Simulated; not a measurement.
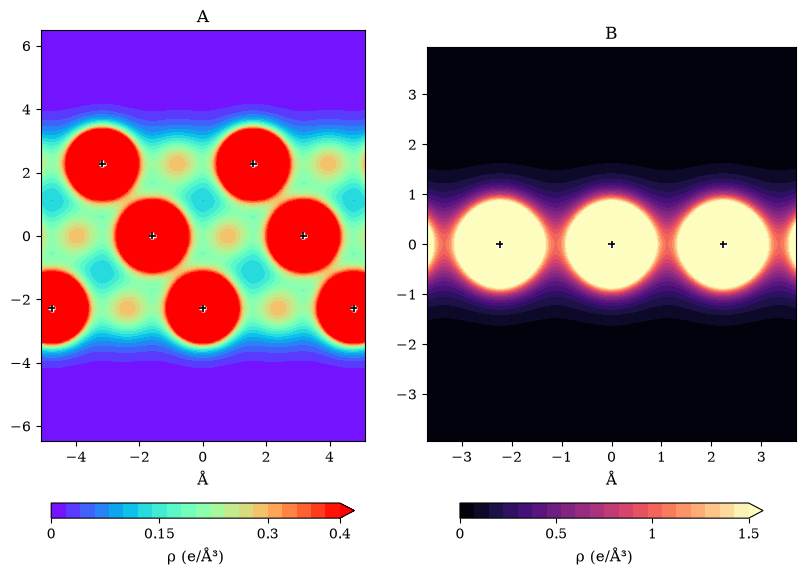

The valence electron density of 2 systems, each on a plane through atoms (crosses mark nuclei in the plane).

These are results of an electronic-structure code, DFT PBE+D3(BJ), scalar-relativistic, plane waves, PAW, not measurements.

System 1: Pd (slab), the (110) plane of the calculation cell, a cut from vacuum to vacuum. 

```
CELL_PARAMETERS angstrom
5.50020 0.00000 0.00000
-2.75010 4.76331 0.00000
0.00000 0.00000 20.49089
ATOMIC_POSITIONS crystal
Pd 0.33333 0.16667 0.39042
Pd 0.33333 0.66667 0.39042
Pd 0.83333 0.16667 0.39042
Pd 0.83333 0.66667 0.39042
Pd 0.66667 0.33333 0.50189
Pd 0.66667 0.83333 0.50189
Pd 0.16667 0.33333 0.50189
Pd 0.16667 0.83333 0.50189
Pd 0.00000 0.50000 0.61335
Pd 0.00000 0.00000 0.61335
Pd 0.50000 0.50000 0.61335
Pd 0.50000 0.00000 0.61335
```

System 2: Ir, the (100) plane of the conventional cell. Space group Pmma; a cell that goes back to a database of computed crystals (as listed there, or changed since), not necessarily the ambient phase; spin-polarised.

Which map belongs to which system?

Answer. Panel A is system 1, Pd: the plane holds Pd. Panel B is system 2, Ir: the plane holds Ir. Ir–Ir (2.23 Å): ρ at the midpoint is about 1 e/Å³.

Run time: one of the runs behind this, the PBE+D3(BJ) relaxation (12 atoms in its input), took 23 s of wall time on 4 threads of Arm Neoverse V2, with a peak memory of 1.3 GiB. Command: `dft run input.yaml --threads 4 --pin off --max-ram 10240MiB --backend cpu --events-out ev --progress --plain --runs-dir out`. The host was shared with other jobs. The program was a development build.
